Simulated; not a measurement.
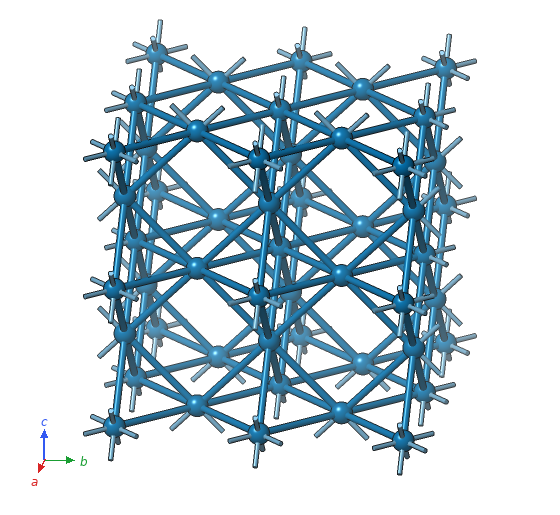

A cut-out of a periodic net derived from a crystal structure. Nodes are coloured by topological kind. Short stubs are edges that leave the cut-out.

Question: Describe the net.

Answer: A uninodal 8-connected, three-periodic net. It is the reo net, known from the oxygen array of ReO3.

Question: Give point symbol and coordination sequence.

Answer: 3^8.4^8.5^8.6^4, sequence 8, 30, 68, 126.

The net was derived as follows. YbSn₃ (space group Pm-3m, No. 221). Coordinates: a calculation's input that goes back to an entry of the Crystallography Open Database (an earlier step may have relaxed or displaced it). Bonds are taken as Sn–Sn below 3.7 Å; Yb is left out of the net, as the electropositive filling of the structure. The graph is simplified in the usual way: terminal and isolated atoms are pruned, two-connected atoms become edges. Sn is an 8-connected node.

Cost: the calculation behind this (4 atoms in its input) took 86 s (wall time) on one thread (processor not recorded). The program was a development build.
